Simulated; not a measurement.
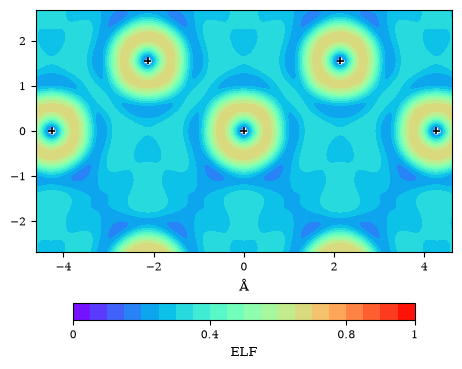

The ELF on a plane through atoms (crosses mark nuclei in the plane).

All numbers below come from an electronic-structure code, DFT r2SCAN, scalar-relativistic, plane waves, PAW.

Candidates:
A. ZrPbO3, a = 3.68 Å, b = 3.68 Å, c = 5.52 Å, α = 90.00°, β = 90.00°, γ = 90.00°. Space group P4/mmm; a cell that goes back to a database of computed crystals (as listed there, or changed since), not necessarily the ambient phase; computed pressure about 32 GPa in this cell.
B. WSe2, a = 3.32 Å, b = 3.32 Å, c = 13.73 Å, α = 90.00°, β = 90.00°, γ = 120.00°. Space group P6₃/mmc; a cell that goes back to a database of computed crystals (as listed there, or changed since), not necessarily the ambient phase.
C. Ru, a = 2.70 Å, b = 2.70 Å, c = 4.27 Å, α = 90.00°, β = 90.00°, γ = 120.00°. Space group P6₃/mmc; a cell that goes back to a database of computed crystals (as listed there, or changed since), not necessarily the ambient phase; computed without spin polarisation.

Question: Which system is this?

Answer: Candidate C: Ru on the (110) plane of the conventional cell, which holds Ru. Ru–Ru (2.64 Å): the ELF is about 0.35 at the midpoint.

Wall-clock times: r2SCAN single point (5 atoms), 9.4 s; r2SCAN cell relaxation (2 runs, 2 to 6 atoms), 53 to 75 s each. They ran on one thread of various AMD EPYC, Arm Neoverse and Intel Xeon processors. The times give a sense of scale, and aren't a controlled comparison. The hosts were shared, and the program was a development build.
